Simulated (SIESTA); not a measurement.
# A series of single points on LuCuS2

System: LuCuS2 (4 atoms in the cell).
Method: Kohn-Sham DFT of a periodic cell, PBE, PseudoDojo 0.4 standard, converted to PSML, no spin polarisation (SIESTA 5.4.2).

The 7 runs differ only in the geometry, by an even scaling of the cell at fixed fractional positions. The structure derives from a Materials Project entry.

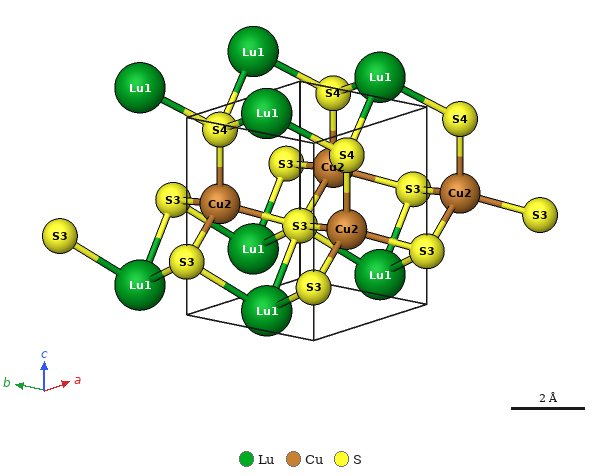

Figure 1. The structure of run 4 (ball-and-stick view of the cell of the calculation, repeated 2 × 2 × 1, seen at an oblique angle; atoms are numbered from 1 in the order of the input). An atom can appear more than once, as a periodic image.

### The input of run 4
```
SystemName                      LuCuS2
SystemLabel                     LuCuS2
NumberOfSpecies                 3
NumberOfAtoms                   4
%block ChemicalSpeciesLabel
  1  71 Lu
  2  29 Cu
  3  16 S
%endblock ChemicalSpeciesLabel

UseStructFile                   true

%block kgrid.MonkhorstPack
    8   0   0  0.0
    0   8   0  0.0
    0   0   5  0.0
%endblock kgrid.MonkhorstPack
XC.Functional                   GGA
XC.Authors                      PBE
PAO.BasisSize                   DZP
PAO.EnergyShift                 0.003 Ry
Mesh.Cutoff                     800 Ry
OccupationFunction              FD
ElectronicTemperature           0.05 eV
MaxSCFIterations                120
SCF.MustConverge                false
SCF.Mixer.Method                Pulay
SCF.Mixer.Weight                0.25
SCF.Mixer.History               8
SCF.DM.Tolerance                5.0e-05
SCF.H.Tolerance                 1.0e-03 eV
WriteForces                     true
Charge.Mulliken                 end
%block PAO.Basis
  Lu 6
  n=5 0 2
    3.346 0.000
  n=6 0 2
    8.861 0.000
  n=5 1 2
    4.089 0.000
  n=6 1 1
    8.861
  n=5 2 2
    9.041 0.000
  n=4 3 2
    3.490 0.000
  Cu 5
  n=3 0 2
    2.369 0.000
  n=4 0 2
    7.268 0.000
  n=3 1 2
    2.657 0.000
  n=4 1 1
    7.268
  n=3 2 2
    4.927 0.000
%endblock PAO.Basis
```

### File LuCuS2.STRUCT_IN of run 4
```
   3.8299524187     0.0000000000     0.0000000000
  -1.9149762093     3.3168360899     0.0000000000
   0.0000000000     0.0000000000     6.0658055101
4
1  71    0.3333333333     0.6666666667     0.0028656000
2  29    0.6666666667     0.3333333333     0.3976766000
3  16    0.0000000000     0.0000000000     0.2690279400
3  16    0.6666666667     0.3333333333     0.7734298600
```

Command:
```bash
siesta LuCuS2.fdf > LuCuS2.out 2>&1
```

Lattice vectors (Å) and fractional positions of run 4:
```
   3.829952    0.000000    0.000000
  -1.914976    3.316836    0.000000
   0.000000    0.000000    6.065806
Lu  0.333333  0.666667  0.002866
Cu  0.666667  0.333333  0.397677
S   0.000000  0.000000  0.269028
S   0.666667  0.333333  0.773430
```

Run 5 differs from it as follows:
```diff
-   3.8299524187     0.0000000000     0.0000000000
-  -1.9149762093     3.3168360899     0.0000000000
-   0.0000000000     0.0000000000     6.0658055101
+   3.8553170812     0.0000000000     0.0000000000
+  -1.9276585405     3.3388025320     0.0000000000
+   0.0000000000     0.0000000000     6.1059775782
```

### Results, with one run withheld

| run | volume per atom (Å³) | free energy per atom, from the lowest run given (meV) | pressure (GPa) | gap on the mesh (eV) |
| --- | --- | --- | --- | --- |
| 1 | 18.108 | 41.21 | 8.86 | 1.26 |
| 2 | 18.493 | 22.92 | 6.42 | 1.30 |
| 3 | 18.879 | 10.19 | 4.22 | 1.34 |
| 4 | 19.264 | 2.45 | 2.26 | 1.38 |
| 5 | 19.649 | ? | ? | ? |
| 6 | 20.035 | 0.00 | −1.12 | 1.44 |
| 7 | 20.420 | 4.44 | −2.54 | 1.47 |

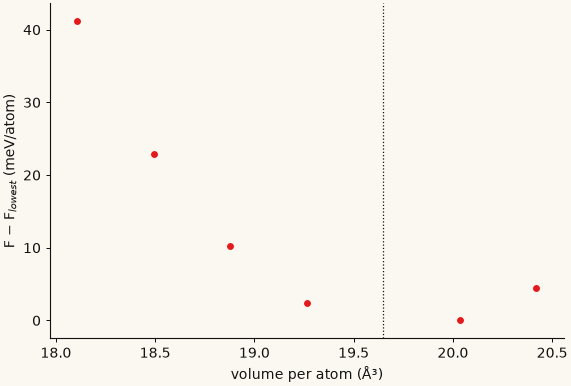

Figure 2. Free energy per atom of the runs given; the dotted line marks run 5.

Fit the runs given and predict run 5.

A cubic polynomial in V^(−2/3) (the Birch–Murnaghan form), fitted to the 6 runs given, misses them by at most 0.01 meV per atom. With x = V^(−2/3) − 0.13960 Å⁻², it reads F = 3.8685 + 3472.1 x + 6.2655e+05 x² + 8.8809e+05 x³ (meV per atom). At run 5 it gives −0.79 meV per atom, and the run itself gives −0.81. The slope of the fit gives a pressure −dF/dV of 0.48 GPa there, and the run prints 0.48 GPa. The fit has its minimum at 19.761 Å³ per atom, where V d²F/dV² gives 83.5 GPa. Cell shape and fractional positions are held, so this is the stiffness under even scaling; the relaxed bulk modulus wasn't computed. The gap on the mesh goes, without turning, from 1.26 eV in run 1 to 1.47 eV in run 7; run 5 has 1.41 eV. These are gaps of this functional on this mesh, which can miss the band edges; they aren't the measured gap.

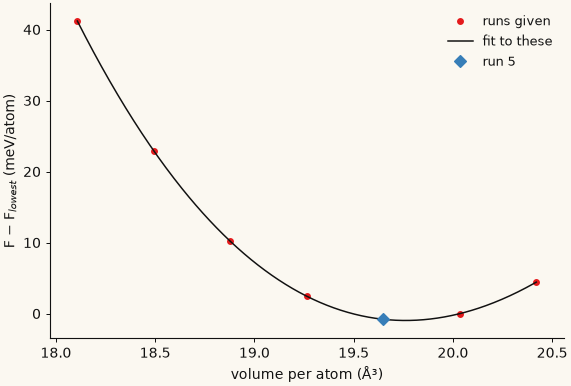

Figure 3. The fit and the withheld run.

### Some lines of the output (run 5)
```
[...]
outcell: Cell volume (Ang**3)        :     78.5970
stepf: Fermi-Dirac step function
siesta: Etot    =    -12316.359486
siesta: FreeEng =    -12316.416496
        iscf     Eharris(eV)        E_KS(eV)     FreeEng(eV)     dDmax    Ef(eV) dHmax(eV)
siesta: E_KS(eV) =           -12471.3256
siesta: E_KS - E_eggbox =    -12471.3256
siesta: Etot    =    -12471.325583
siesta: FreeEng =    -12471.325583
siesta:         Fermi =      -4.093306
siesta: Cell volume =         78.597013 Ang**3
    Orbital volume contribution        =           4.127812 eV
```

Notes: Points of doubt noted for this run: mulliken charges of long orbitals. With a small basis of atomic orbitals these values can differ much from converged plane-wave results.

Run times: 7 timed runs behind this (PBE single point; inputs of 4 atoms) took 2.5 to 2.9 min of wall time each (median 2.6 min), on one thread of Arm Neoverse V1. The hosts were shared with other jobs, which can slow a run.
